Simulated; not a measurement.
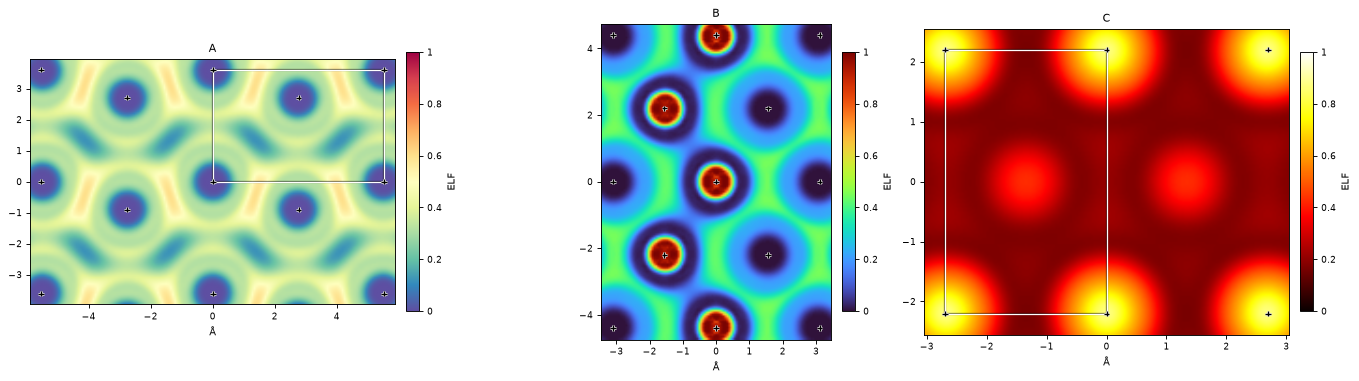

The ELF of 3 systems, each on a plane through atoms (crosses mark nuclei in the plane).

Level of theory: DFT r2SCAN, scalar-relativistic, plane waves, PAW.

System 1: Ag, the (100) plane of the conventional cell. Space group P6₃/mmc; changed on purpose from its base cell (strain -0.080 along x and y, -0.080 along z, atoms carried along); computed pressure about 43 GPa in this cell.

System 2: Sn, the (100) plane of the conventional cell. Space group I4₁/amd; a cell that goes back to a database of computed crystals (as listed there, or changed since), not necessarily the ambient phase; computed pressure about 2 GPa in this cell.

System 3: LiZn, the (110) plane of the conventional cell. Space group Fd-3m; changed on purpose from its base cell (volume × 1.06); computed pressure about −2 GPa in this cell.

**Which map belongs to which system?**

Panel A is system 2, Sn: the plane holds Sn. Sn–Sn (2.91 Å): the ELF peaks at about 0.60 between the atoms. Panel B is system 3, LiZn: the plane holds Li and Zn. Li–Li (2.69 Å): the ELF is about 0.15 at the midpoint; no shared electron pair shows on this line. Panel C is system 1, Ag: the plane holds Ag. Ag–Ag (2.70 Å): the ELF is about 0.15 at the midpoint: no localised pair shows between them.

Run times: 3 timed runs behind this (r2SCAN single point; inputs of 2 to 4 atoms) took 19 to 77 s of wall time each, on one thread of Arm Neoverse V1. Launch command: `dft run input.yaml --threads 1 --pin off --max-ram 2560MiB --backend cpu --events-out ev --progress --plain --runs-dir out`. The hosts were shared, so the times are rough. The program was a development build.
